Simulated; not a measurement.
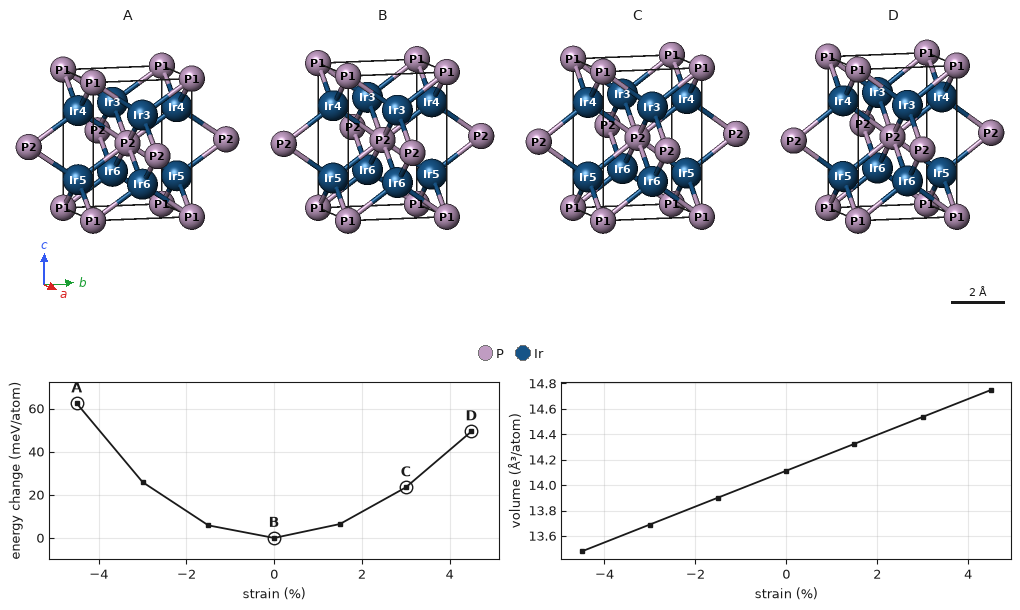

Members of a series of calculations on crystalline PIr₂ (set up in Fm-3m), marked on the first curve. The picture is a ball-and-stick view of the cell of the calculation, seen slightly off an axis.

The calculation used an electronic-structure code, DFT PBEsol, scalar-relativistic, plane waves, PAW. Settings: plane-wave cutoff 420 eV; k-point mesh 10 × 10 × 6; occupations gaussian; smearing width 0.1 eV; no spin polarisation.

> Which kind of strain is it, and how does the structure respond?

Strain along c alone, the other axes held, atoms relaxed. A (strain −4.5 %): energy change 62.4 meV/atom, volume 13.48 Å³ per atom. B (strain 0.0 %): energy change 0.0 meV/atom, volume 14.11 Å³ per atom. C (strain 3.0 %): energy change 23.4 meV/atom, volume 14.54 Å³ per atom. D (strain 4.5 %): energy change 49.4 meV/atom, volume 14.75 Å³ per atom. The rest compares A with D. The volume changes by +9.4 %, with a = b unchanged at 3.912 Å, c 5.284 → 5.782 Å (+9.4 %). Some distances before and after: Ir–P 2.360 → 2.432 Å.

Timing: 7 of the runs behind this (PBEsol single point; inputs of 6 atoms) needed 7.5 to 9.3 s of wall time each (median 7.6 s), on one thread of Intel Xeon 6975P-C (Granite Rapids). The hosts were shared, so the times are rough. The program was a development build.
